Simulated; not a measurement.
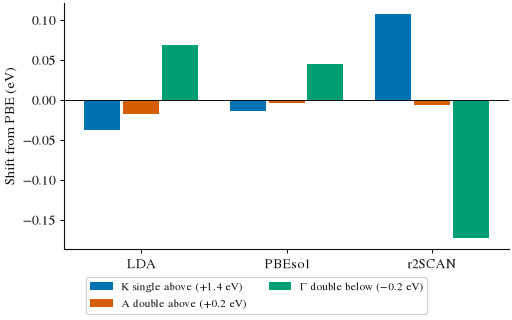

Levels near the Fermi level of TaSeS, space group P3m1, 3 atoms in the cell (a = 3.433 Å, c = 6.400 Å (hexagonal axes)), a metal, by four methods on one cell, as shifts from PBE. Each level is counted from the Fermi level of its run and named by k point, degeneracy (spin aside) and side; the legend gives its PBE energy.

### Which method departs most from PBE, and how?

r2SCAN: it moves K single above by +0.11 eV, A double above by −0.01 eV and Γ double below by −0.17 eV. At these levels the other methods stay within 0.07 eV of PBE.

```
method  K single above (eV)  A double above (eV)  Γ double below (eV)
   LDA                 1.37                 0.18                −0.17
   PBE                 1.40                 0.20                −0.23
PBEsol                 1.39                 0.19                −0.19
r2SCAN                 1.51                 0.19                −0.41
```

Settings. LDA: all-electron LAPW, 9×9×4 k mesh, Fermi-Dirac smearing of 0.05 eV. PBE: all-electron LAPW, 9×9×4 k mesh, Fermi-Dirac smearing of 0.05 eV. PBEsol: all-electron LAPW, 9×9×4 k mesh, Fermi-Dirac smearing of 0.05 eV. r2SCAN: all-electron LAPW, 9×9×4 k mesh, Fermi-Dirac smearing of 0.05 eV. No run carries moments or holds spin-orbit coupling.

Spin-orbit coupling is left out, which matters for Ta and Se. The k mesh is thin for a metal, so its Fermi level is uncertain. The cell comes from a database of computed structures, and whether it is the stable form of this composition wasn't checked. The Fermi levels are those of this mesh and smearing.

Wall time of the runs with 3 atoms in the input: PBEsol single point, 29 s; LDA band structure, 29 s; r2SCAN band structure, 33 s; PBE single point, 40 s. They ran on 2 threads of Arm Neoverse V2. Launch command of the longest: `dft run input.yaml --threads 2 --pin off --max-ram 6144MiB --backend cpu --events-out ev --progress --plain --runs-dir out`. This isn't a like-for-like benchmark. The hosts were shared, and the program was a development build.
